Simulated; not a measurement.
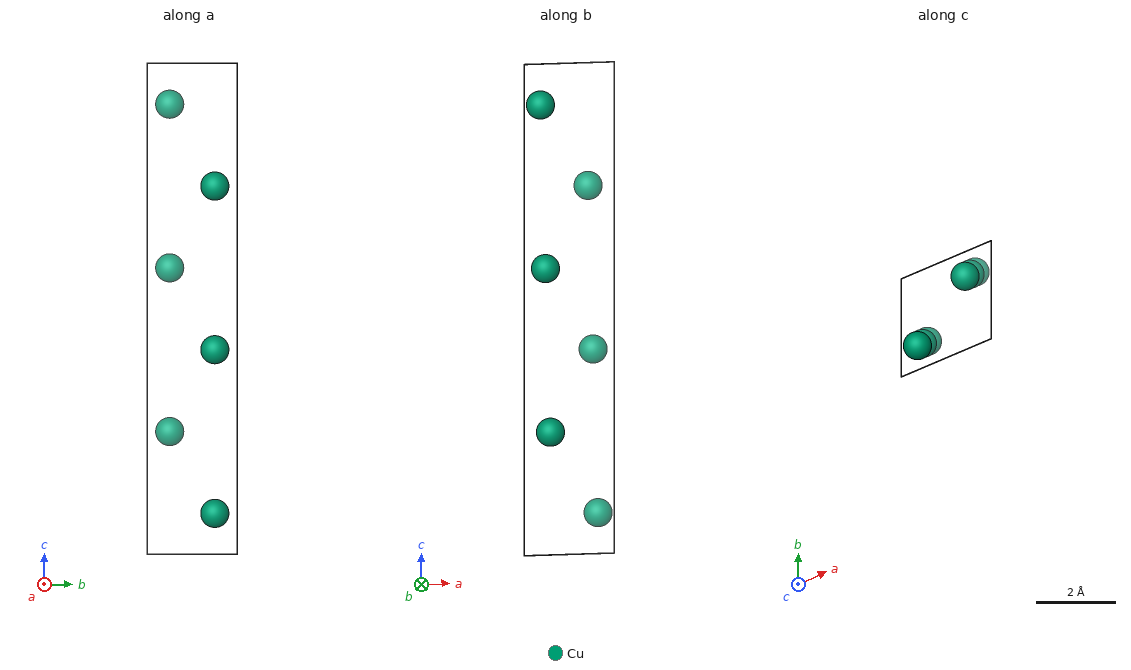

Ball-and-stick model, viewed along the a axis, along the b axis and along the c axis. The edges of the conventional unit cell are marked.

Contacts drawn as bonds: Cu–Cu up to 2.80 Å (cut-off distances).

How many atoms make up the cell?

6 (copper), counting shared atoms by their share.

To which lattice type does it belong?

Primitive triclinic.

Identify the space group.

P-1 (No. 2), with Cu on 2i, Cu on 2i and Cu on 2i.

The cell started as a structure listed in the Materials Project. The cell was then strained or its atoms displaced on purpose. It went into a calculation with the program.

The PBE single point behind this (6 atoms in its input) took 53 s of wall time on 2 threads of AMD EPYC 9R45 (Zen 5), with a peak memory of 4.5 GiB. The host was shared with other jobs. The program was a development build.
